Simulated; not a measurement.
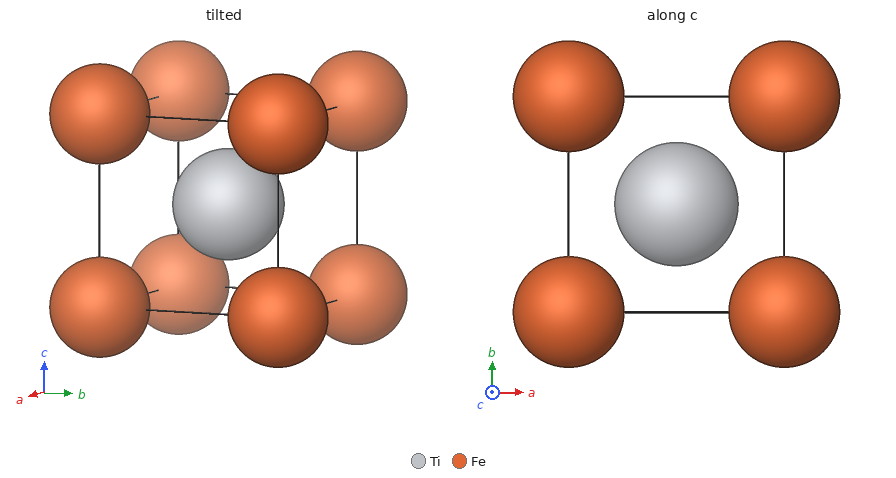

Spheres-only drawing of the structure, looking slightly off an axis and along the c axis. The edges of the conventional unit cell are marked. Cell: a = 2.873 Å, b = 2.873 Å, c = 2.873 Å, α = 90.00°, β = 90.00°, γ = 90.00°.

State composition, symmetry and coordination.

The material is TiFe. The structure has Pm-3m (No. 221) symmetry and a primitive cubic lattice. It belongs to the family called caesium chloride (CsCl, B2) type. The cell has 2 atoms, namely 1 Ti, 1 Fe. Around each Ti lie eight Fe in a cubic arrangement at about 2.5 Å. Fe bonds to eight Ti in a cubic arrangement at about 2.5 Å. Not all metal-metal contacts are counted.

Origin of the cell: a structure as deposited in the Crystallography Open Database. The cell was then strained or its atoms displaced on purpose. It went into a calculation with the program.

At this level of theory the cell isn't at rest (compressed, at 19 GPa), so its distances can differ from those at equilibrium, the more so the softer the solid.

Run time: the run behind this (2 atoms in its input) took 6.5 s of wall time on one thread of Intel Xeon Platinum 8488C (Sapphire Rapids), with a peak memory of 0.39 GiB. The host was shared with other jobs. The program was a development build.
